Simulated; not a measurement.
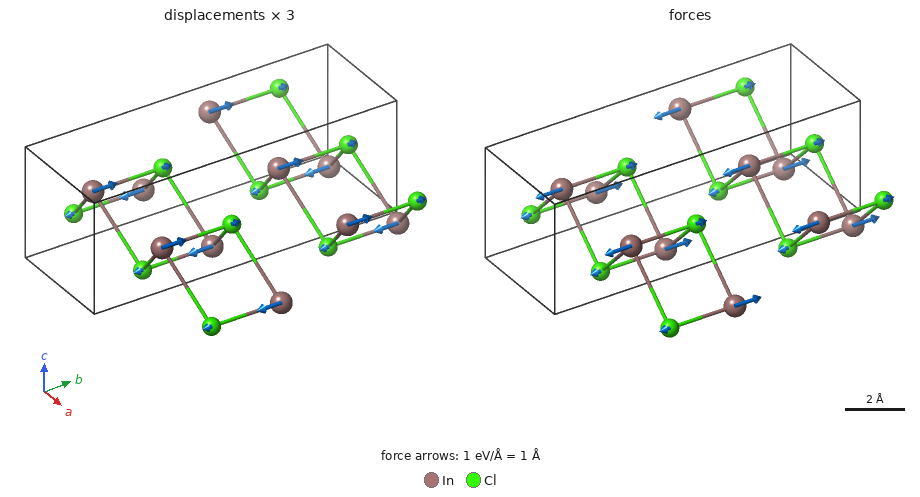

Left: a symmetric starting cell of InCl, with blue arrows for the displacements applied to it (without the part that the change of the cell carries along). Right: the displaced structure with the computed forces. Besides, the cell is strained by +1.1 % along b, +0.5 % along a, −0.7 % along c (volume +0.9 %). The picture is a ball-and-stick view of the conventional cell (2 times the calculation's cell), repeated 2 × 1 × 1 with one cell outlined, seen from a free direction. Lengths and directions refer to the drawn axes.

Theory: DFT PBE, scalar-relativistic, plane waves, PAW. Set-up: plane-wave cutoff 420 eV; k-point mesh 8 × 8 × 6; occupations gaussian; smearing width 0.02 eV; no spin polarisation.

### Where do the forces point?

Atoms are displaced by up to 0.34 Å (root mean square over those that move 0.25 Å) relative to the cell. No relaxation follows. The starting cell wasn't computed here and needn't be at equilibrium, so the pressure needn't be due to the change alone. The pressure is 4.0 GPa (not all of it need come from the change, since the unchanged cell can be under pressure at this level too). The principal stresses (compression positive) are 5.3 GPa along b, 3.4 GPa along a, 3.3 GPa along c. The largest forces, 1.1 eV/Å, act on 2 In atoms of the calculation's cell. The forces mostly point back along the displacements (cosine −0.74). Some distances before and after: Cl–In 2.818 → 2.635 Å, Cl–In 3.157 → 3.098 Å. The space group stays Cmcm (No. 63).

Timing: the PBE single point behind this (4 atoms in its input) needed 28 s of wall time on one thread (processor not recorded). Command: `dft run input.yaml --threads 1 --pin off --max-ram 1331MiB --backend cpu --events-out ev --progress --plain --runs-dir out`. The program was a development build.
